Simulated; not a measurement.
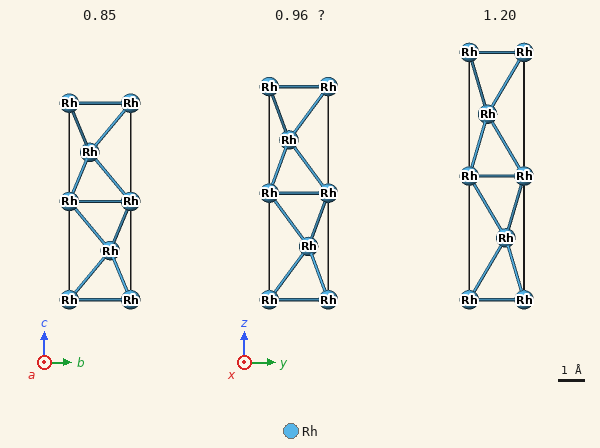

Energy scan for solid Rh (P6_3/mmc), in which the ratio of the cell's length along z to its lengths across, counted as 1 for the reference, is changed at fixed volume (a c/a path), with the atoms kept at their fractional coordinates. x, y and z are the Cartesian axes of the input. The picture is a ball-and-stick view of the cell of the calculation, repeated 1 × 1 × 1 with one cell outlined, seen along the a axis.

Computed with DFT PBEsol, scalar-relativistic, plane waves, PAW. (plane-wave cutoff 420 eV; k-point mesh 24 × 24 × 6; occupations gaussian; smearing width 0.15 eV; no spin polarisation). Energies (free energies at the smearing named) are counted from the relaxed crystal.

```csv
axial ratio over its reference value,ΔE (meV/atom)
0.85,243
0.92,69
0.96,?
1.00,0
1.10,97
1.20,349
```

### Fill in the missing row.

A straight line between the two neighbours gives 35 meV/atom. A cubic through the four nearest rows (0.85, 0.92, 1.00, 1.10) gives, with Lagrange weights, (−0.0853)(243) + (0.6111)(69) + (0.5133)(0) + (−0.0391)(97) = 18 meV/atom. The calculation gives 17 meV/atom, so the cubic is 1 meV/atom too high and the straight line 18 meV/atom too high, as the curve bends upwards here.

The whole profile:

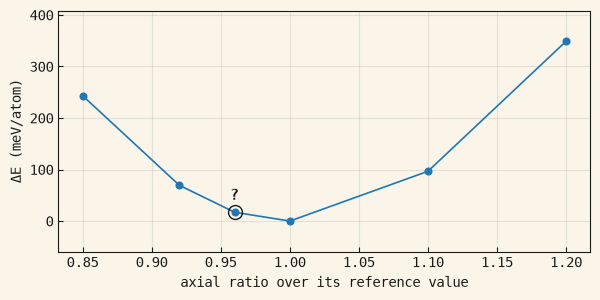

Run times: 6 of the runs behind this (PBEsol single point; inputs of 4 atoms) took 34 to 55 s of wall time each (median 38 s), on one thread of Intel Xeon at 2.5 GHz (Skylake/Cascade Lake). Launch command: `dft run input.yaml --threads 1 --pin off --max-ram 2560MiB --backend cpu --events-out ev --progress --plain --runs-dir out`. The hosts were shared, and the program was a development build.
